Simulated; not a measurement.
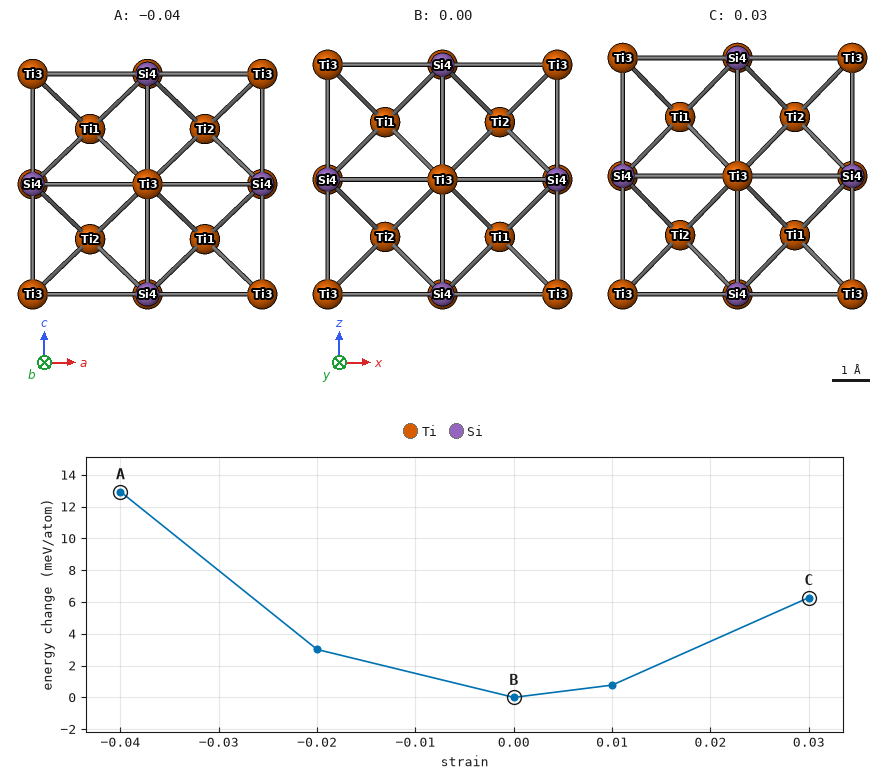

Energy scan for a crystal of Ti₃Si (Fm-3m), in which the cell is strained along z alone, with the atoms kept at their fractional coordinates. x, y and z are the Cartesian axes of the input. The lettered frames are marked on the plot. A ball-and-stick model of the conventional cell (4 times the calculation's cell), seen along the b axis. Lengths and directions refer to the drawn axes.

The calculation used an electronic-structure code, DFT PBE, scalar-relativistic, plane waves, PAW. Set-up: plane-wave cutoff 420 eV; k-point mesh 14 × 14 × 14; occupations gaussian; smearing width 0.15 eV; collinear spin. Energies (free energies at the smearing named) are counted from the relaxed crystal.

Question: What does the scan show?

Answer: The lowest computed point lies at the strain 0.00 (0.0 meV/atom). At the ends of the scan the energy is 12.9 meV/atom (−0.04) and 6.3 meV/atom (0.03). The curvature at zero strain, (1/V) d²E/dε², is about 150 GPa; it is C₃₃ with clamped ions. The distortion takes the space group from Fm-3m to I4/mmm. At the strain −0.04 the cell of the drawing goes c 6.290 → 6.038 Å.

Cost: 5 of the runs behind this (PBE single point; inputs of 4 atoms) took 30 to 69 s of wall time each (median 65 s), on one thread of Intel Xeon Platinum 8259CL (Skylake/Cascade Lake). The hosts were shared with other jobs. The program was a development build.
